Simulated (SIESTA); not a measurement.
**Si: 7 runs along one coordinate**

System: Si (I4₁/amd, 2 atoms in the cell).
Method: Kohn-Sham DFT of a periodic cell, PBEsol, PseudoDojo 0.4 standard, converted to PSML, no spin polarisation (SIESTA 5.4.2).

The 7 runs differ only in the geometry, by an even scaling of the cell at fixed fractional positions. The structure derives from a Materials Project entry.

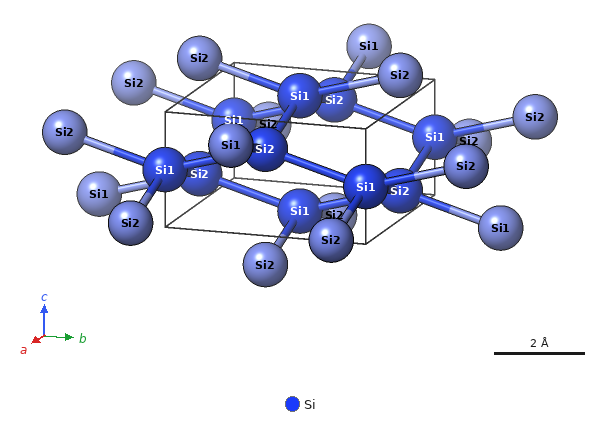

Figure 1. The structure of run 4 (ball-and-stick view of the cell 2 times as large as that of the calculation, set on its symmetry axes, seen slightly off an axis; neighbours outside the cell are drawn fainter; atoms are numbered from 1 in the order of the input). An atom can appear more than once, as a periodic image.

**Input of run 4**
```
SystemName                      Si
SystemLabel                     Si
NumberOfSpecies                 1
NumberOfAtoms                   2
%block ChemicalSpeciesLabel
  1  14 Si
%endblock ChemicalSpeciesLabel

LatticeConstant                 1.0 Ang
%block LatticeVectors
    -2.3713723045     2.3713723045     1.3292653899
     2.3713723045    -2.3713723045     1.3292653899
     2.3713723045     2.3713723045    -1.3292653899
%endblock LatticeVectors
AtomicCoordinatesFormat         Fractional
%block AtomicCoordinatesAndAtomicSpecies
     0.5000000000     0.5000000000     0.0000000000  1  Si
     0.2500000000     0.7500000000     0.5000000000  1  Si
%endblock AtomicCoordinatesAndAtomicSpecies

%block kgrid.MonkhorstPack
   11   0   0  0.0
    0  11   0  0.0
    0   0  11  0.0
%endblock kgrid.MonkhorstPack
XC.Functional                   GGA
XC.Authors                      PBEsol
PAO.BasisSize                   DZP
PAO.EnergyShift                 0.003 Ry
Mesh.Cutoff                     500 Ry
OccupationFunction              FD
ElectronicTemperature           0.05 eV
MaxSCFIterations                120
SCF.MustConverge                false
SCF.Mixer.Method                Pulay
SCF.Mixer.Weight                0.25
SCF.Mixer.History               8
SCF.DM.Tolerance                5.0e-05
SCF.H.Tolerance                 1.0e-03 eV
WriteForces                     true
Charge.Mulliken                 end
```

Command:
```bash
siesta < Si.fdf > Si.out 2>&1
```

Run 3 differs from it as follows:
```diff
-    -2.3713723045     2.3713723045     1.3292653899
-     2.3713723045    -2.3713723045     1.3292653899
-     2.3713723045     2.3713723045    -1.3292653899
+    -2.3554565746     2.3554565746     1.3203438769
+     2.3554565746    -2.3554565746     1.3203438769
+     2.3554565746     2.3554565746    -1.3203438769
```

**Results, with one run withheld**

```csv
run,volume per atom (Å³),"free energy per atom, from the lowest run given (meV)",pressure (GPa)
1,14.053,32.24,10.03
2,14.352,16.48,6.94
3,14.651,?,?
4,14.950,0.92,1.63
5,15.249,0.00,−0.59
6,15.548,3.02,−2.58
7,15.847,9.55,−4.36
```

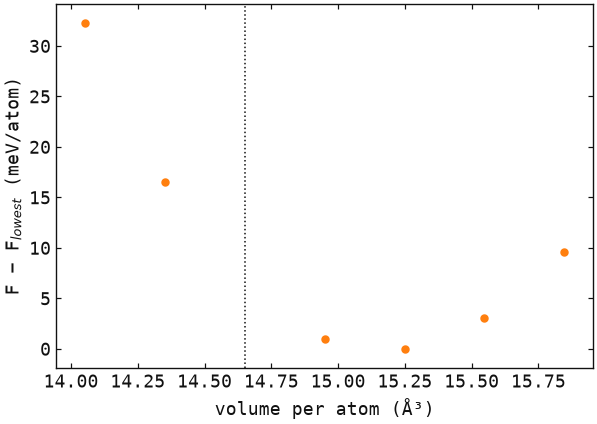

Figure 2. Free energy per atom of the runs given; the dotted line marks run 3.

Estimate the energy of run 3 from the others.

A cubic polynomial in V^(−2/3) (the Birch–Murnaghan form), fitted to the 6 runs given, misses them by under 0.01 meV per atom. With x = V^(−2/3) − 0.16458 Å⁻², it reads F = 0.65986 + 1203 x + 4.443e+05 x² + 9.3721e+05 x³ (meV per atom). At run 3 it gives 6.24 meV per atom, and the run itself gives 6.22. The slope of the fit gives a pressure −dF/dV of 4.12 GPa there, and the run prints 4.12 GPa. The fit has its minimum at 15.165 Å³ per atom, where V d²F/dV² gives 110 GPa. Cell shape and fractional positions are held, so this is the stiffness under even scaling; the relaxed bulk modulus wasn't computed.

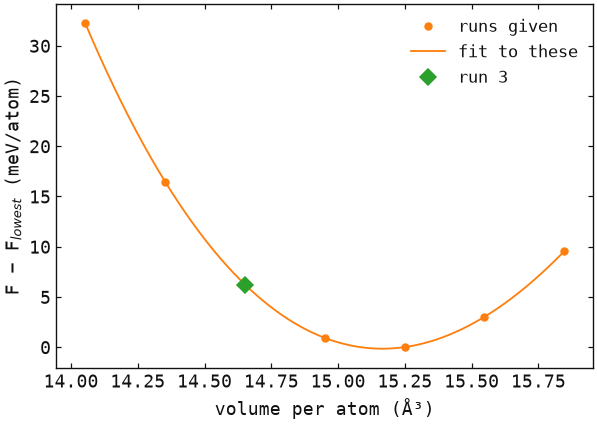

Figure 3. The fit and the withheld run.

**Some lines of the output (run 3)**
```
[...]
outcell: Cell volume (Ang**3)        :     29.3020
stepf: Fermi-Dirac step function
siesta: Etot    =      -229.663678
siesta: FreeEng =      -229.670474
        iscf     Eharris(eV)        E_KS(eV)     FreeEng(eV)     dDmax    Ef(eV) dHmax(eV)
siesta: E_KS(eV) =             -229.6667
siesta: E_KS - E_eggbox =      -229.6667
siesta: Etot    =      -229.666692
siesta: FreeEng =      -229.673423
siesta:         Fermi =      -5.699089
siesta: Cell volume =         29.301999 Ang**3
    Orbital volume contribution        =           2.270421 eV
```

Notes: Points of doubt noted for this run: mulliken charges of long orbitals. With a small basis of atomic orbitals these values can differ much from converged plane-wave results.

Cost: 7 timed runs behind this (PBEsol single point; inputs of 2 atoms) needed 37 to 49 s of wall time each (median 43 s), on one thread of Intel Xeon 6975P-C (Granite Rapids). The hosts were shared with other jobs, which can slow a run.
